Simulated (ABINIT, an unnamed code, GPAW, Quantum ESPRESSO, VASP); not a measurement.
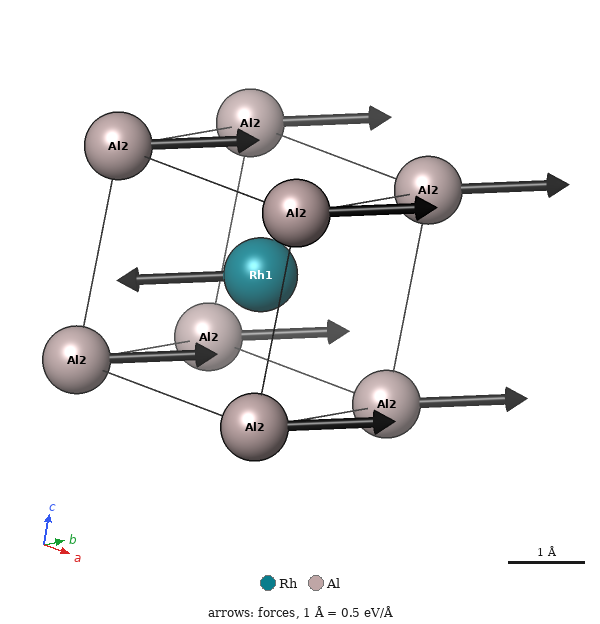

AlRh (2 atoms) with its atoms moved off their places at random, by some hundredths of an ångström. The arrows are the forces from the unnamed code (unnamed-code PAW soft_1). The parent cell is a structure listed in the Materials Project. It needn't be the stable form of this composition.

```
Rh Al
1.0
     2.97732    0.00000    0.00000
     0.00000    2.97732    0.00000
     0.00000    0.00000    2.97732
Rh Al
1 1
Direct
  0.52445 0.52278 0.51101
  0.99278 0.00639 0.00155
```

The same cell was run in five programs or potential sets. Alike in all runs: functional PBE; k mesh 9 × 9 × 9 on the run's cell of 2 atoms; occupations fermi-dirac, width 0.05 eV; no spin polarisation; no spin-orbit coupling. The table gives the Cartesian components of the force on Rh1; with the net force removed, that on Al2 is equal and opposite.

| program | Fx on Rh1 (eV/Å) | Fy on Rh1 (eV/Å) | Fz on Rh1 (eV/Å) |
| --- | --- | --- | --- |
| unnamed code (unnamed-code PAW soft_1) | -0.627 | -0.331 | -0.192 |
| GPAW (PAW data 1.2.1) | -0.639 | -0.338 | -0.196 |
| ABINIT (JTH PAW PBE v2.0) | ? | ? | ? |
| VASP (PBE potentials, release 64 Rh_pv, Al) | -0.634 | -0.335 | -0.195 |
| Quantum ESPRESSO (SSSP 1.3 efficiency) | -0.624 | -0.330 | -0.191 |

Question: Estimate the row of ABINIT (JTH PAW PBE v2.0).

Answer: (-0.631, -0.334, -0.198) eV/Å on Rh1. The medians of the other rows are -0.630, -0.333, -0.193 eV/Å.

Question: How well do the programs agree?

Answer: The size of the force spans 0.731 to 0.749 eV/Å. Against the median force vectors, the rows deviate by 0.005 eV/Å rms as a rule and by 0.010 eV/Å at most. With one functional throughout, the spread comes from potentials, basis sets and numerical settings. Deviations count direction as well as size.

How long it took:

- unnamed code: 7 s of wall time on 1 thread of an Intel Xeon at 2.3 GHz, started by `dft run input.yaml --threads 1 --pin off --max-ram 3584MiB --backend cpu --events-out ev --progress --plain --runs-dir out`.
- GPAW: 1 thread of an Arm Neoverse V1, started by `OMP_NUM_THREADS=1 python run.py`.
- ABINIT: 1 thread of an Arm Neoverse V1, started by `abinit run.abi > log 2>&1`.
- VASP: 1 core of an Intel Xeon Platinum 8488C (Sapphire Rapids), started by `mpirun -np 1 vasp_std > vasp.out`.
- Quantum ESPRESSO: 1 thread of an Arm Neoverse V2, started by `OMP_NUM_THREADS=1 pw.x -in pw.in > pw.out`.

Time is that of a single run on a shared host, so it is rough. A run may also have computed things that aren't shown. The unnamed code was a development build. The version of Quantum ESPRESSO was 7.5.
